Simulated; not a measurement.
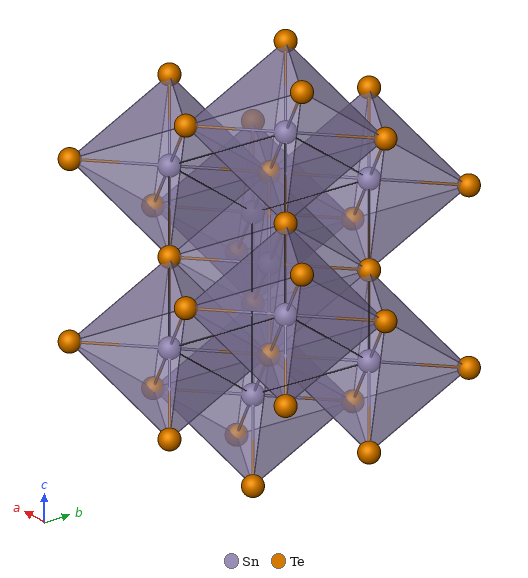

We look at a polyhedral model of the crystal from a general direction. The lines enclose the conventional unit cell; boundary atoms appear with their images. Some atoms of the next cells are drawn as well.

- Its composition is SnTe.
- It belongs to space group I4/mmm (No. 139) and has a body-centred tetragonal lattice.
- One cell contains 2 Sn, 2 Te, 4 atoms in all.
- The polyhedra are SnTe6 octahedra; they share corners and edges.
- Each Sn atom is coordinated by six Te in an octahedral arrangement. The coordination shell of Te holds six Sn in an octahedral arrangement.
- The bonds build a three-dimensional framework.

The initial geometry was a structure as deposited in the Crystallography Open Database. The cell was then strained or its atoms displaced on purpose. It went into a calculation with the program.

The PBE single point behind this (2 atoms in its input) took 8.7 s of wall time on one thread of Arm Neoverse V1, with a peak memory of 0.38 GiB. The host was shared, so the time is rough. The program was a development build.
